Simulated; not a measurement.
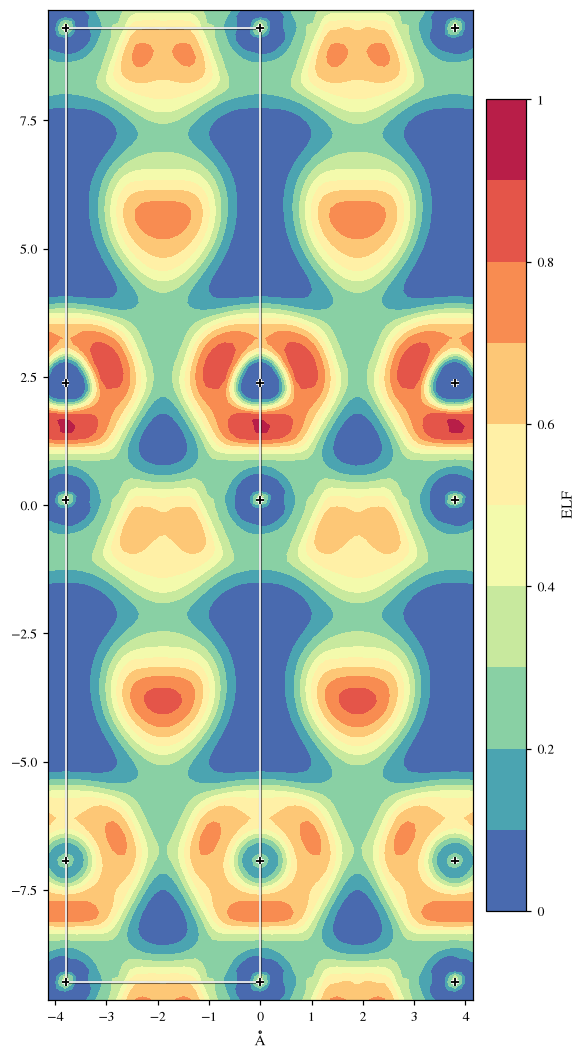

The electron localisation function on a plane through atoms (crosses mark nuclei in the plane).

Computed with DFT, PBE, plane waves, PAW.

Candidates:
A. ZrSeS, a = 6.20 Å, b = 3.73 Å, c = 6.03 Å, α = 90.00°, β = 90.00°, γ = 90.00°. Space group Cm; a structure from a database of computed crystals, not necessarily the ambient phase; started from the database structure prototype, which need not be the ambient phase; changed on purpose from its base cell (uniaxial y strain -4.1%); computed pressure about 4 GPa in this cell.
B. Ga2AsP, a = 3.79 Å, b = 3.79 Å, c = 18.59 Å, α = 90.00°, β = 90.00°, γ = 120.00°. Space group R3m; a structure from a database of computed crystals, not necessarily the ambient phase; started from the database structure prototype, which need not be the ambient phase; changed on purpose from its base cell (hydrostatic strain -3.5%); computed pressure about 13 GPa in this cell.
C. Mg2Si, a = 4.41 Å, b = 4.55 Å, c = 6.34 Å, α = 90.00°, β = 90.00°, γ = 90.00°. Space group Immm; started from the antifluorite prototype, which need not be the ambient phase; changed on purpose from its base cell (shear xy strain +3.0%).

Which system is this?

Candidate B: Ga2AsP on the (100) plane of the conventional cell, which holds Ga, P and As. Ga–P (2.28 Å): the ELF peaks at about 0.90 in the valence shell of P, 0.8 Å from its nucleus, and is about 0.75 at the midpoint. Ga–As (2.36 Å): the ELF peaks at about 0.80 between the atoms, as expected for localised, covalent bonding.

Time and hardware: 3 timed runs behind this (PBE single point; inputs of 3 to 4 atoms) took 1.6 to 3 s of wall time each, on 4 threads of AMD EPYC 9R45 (Zen 5) or Intel Xeon at 2.5 GHz (Skylake/Cascade Lake). Launch command: `dft run input.yaml --threads 4 --pin off --max-ram 4608MiB --backend cpu --events-out ev --progress --plain --runs-dir out`. The hosts were shared with other jobs. The program was a development build.
